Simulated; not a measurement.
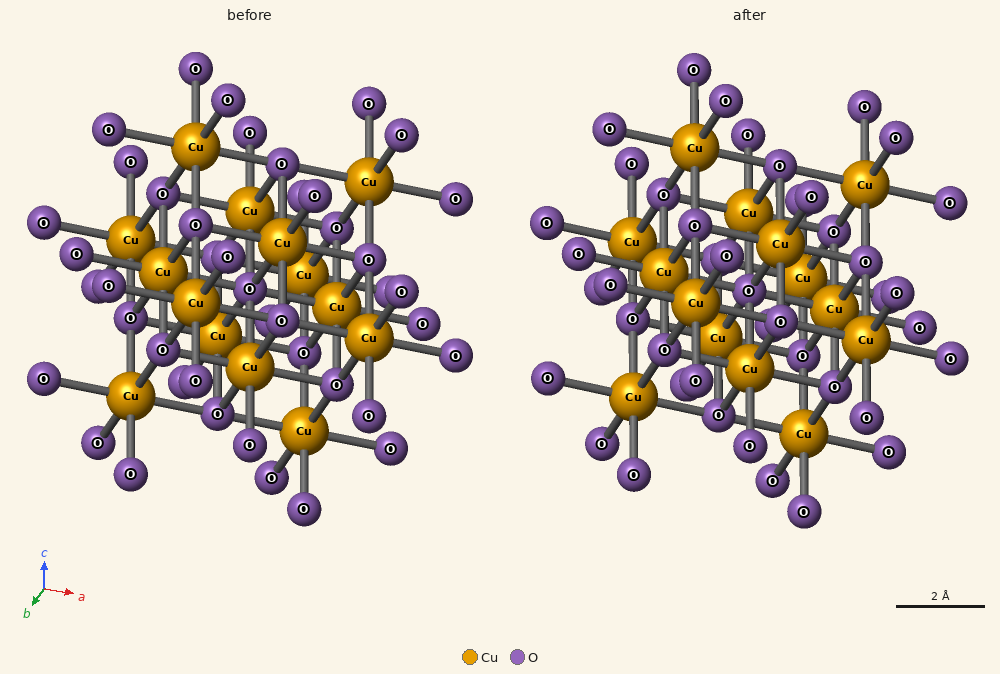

Left: a symmetric starting cell of CuO. Right: the same structure after one change, at the same scale. Style: ball-and-stick. Shown: the conventional cell (4 times the calculation's cell), from a free direction. Lengths and directions refer to the drawn axes.

Method: DFT PBE, scalar-relativistic, plane waves, PAW. (plane-wave cutoff 420 eV; k-point mesh 15 × 15 × 16; occupations gaussian; smearing width 0.1 eV; no spin polarisation)

**What distinguishes the right structure from the left one?**

The cell is strained by +0.7 % along [1 1 −1] and −2.3 % across it (volume −4.0 %), the atoms keeping their fractional coordinates. No relaxation follows. The starting cell wasn't computed here and needn't be at equilibrium, so pressure and forces aren't due to the change alone.

**And its effect?**

Near-neighbour distances before and after: Cu–O 2.117 → 2.088 Å. The space group (tolerance 0.01 Å) goes from Fm-3m (No. 225) to R-3m (No. 166). The pressure is 9.6 GPa (not all of it need come from the change, since the unchanged cell can be under pressure at this level too). The principal stresses (compression positive) are 7.5 GPa along [1 1 −1] and 10.6 GPa across it. All forces vanish by symmetry.

Run time: the PBE single point behind this (2 atoms in its input) took 39 s (wall time) on one thread (processor not recorded). Command: `dft run input.yaml --threads 1 --pin off --max-ram 2560MiB --backend cpu --events-out ev --progress --plain --runs-dir out`. The program was a development build.
